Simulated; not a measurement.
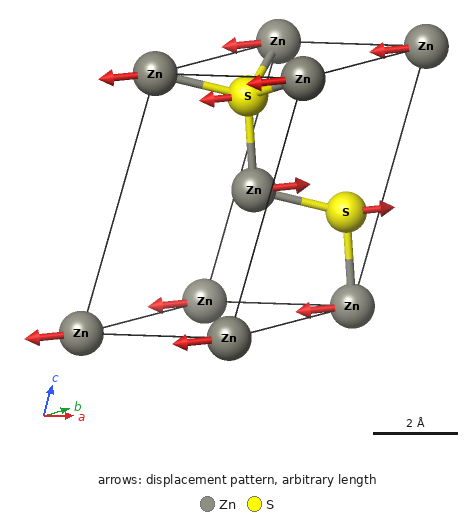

The lowest mode of solid ZnS, space group F-43m (No. 216), at the zone centre of a doubled cell. Displacements are drawn as red arrows; their common scale and sign are arbitrary. A ball-and-stick model of the cell of the calculation, seen from a free direction.

The calculation used an electronic-structure code, DFT PBEsol, scalar-relativistic, plane waves, PAW.

Input
```yaml
crystal:
  lattice:
    - [0.0, -2.6782590749, -2.6782590749]
    - [-2.6782590749, 0.0, -2.6782590749]
    - [2.6782590749, 2.6782590749, -5.3565181498]
  atoms:
    - { symbol: Zn, position: [0.0, 0.0, 0.0] }
    - { symbol: Zn, position: [0.5, 0.5, 0.5] }
    - { symbol: S, position: [0.375, 0.375, 0.875] }
    - { symbol: S, position: [0.875, 0.875, 0.375] }
basis:
  ecutwfc: 420
kpoints:
  mp_grid: { grid: [12, 12, 8] }
hamiltonian:
  xc: pbesol
scf:
  occupations: { method: gaussian, width: 0.05 }
output:
  eigenvalues: true
phonons:
  method: fd
  supercell: [1, 1, 1]
  amplitude: 0.02
  eigenvectors: true
  dielectric: false
```

Launched with:
```bash
dft run input.yaml --threads 2 --pin off --max-ram 5120MiB --backend cpu --events-out ev --progress --plain --runs-dir out
```

Frequencies are those without the non-analytic (LO–TO) term.

Is this crystal at a minimum with respect to the drawn distortion?

Yes: this softest mode has a real frequency, and so have all others here. That speaks for this wave vector alone: the rest of the zone wasn't checked in this run. This is a doubly degenerate mode (one member of the set is drawn) at 70 cm⁻¹, the lowest level (the three translations aside). All motion is along [1 1 0] of the drawn cell; atoms of one kind move against one another, with no net shift of any sublattice; it mainly bends the S–Zn bonds; the kinetic energy is shared as Zn 75 %, S 25 %. It changes sign from one half of the doubled cell to the other: it belongs to the zone boundary, q = (0, 0, 1/2) in the reciprocal vectors of the undoubled cell.

The PBEsol phonon run behind this took 5.4 min of wall time on 2 threads of Arm Neoverse V1, with a peak memory of 1.2 GiB. The host was shared, so the time is rough. The program was a development build.
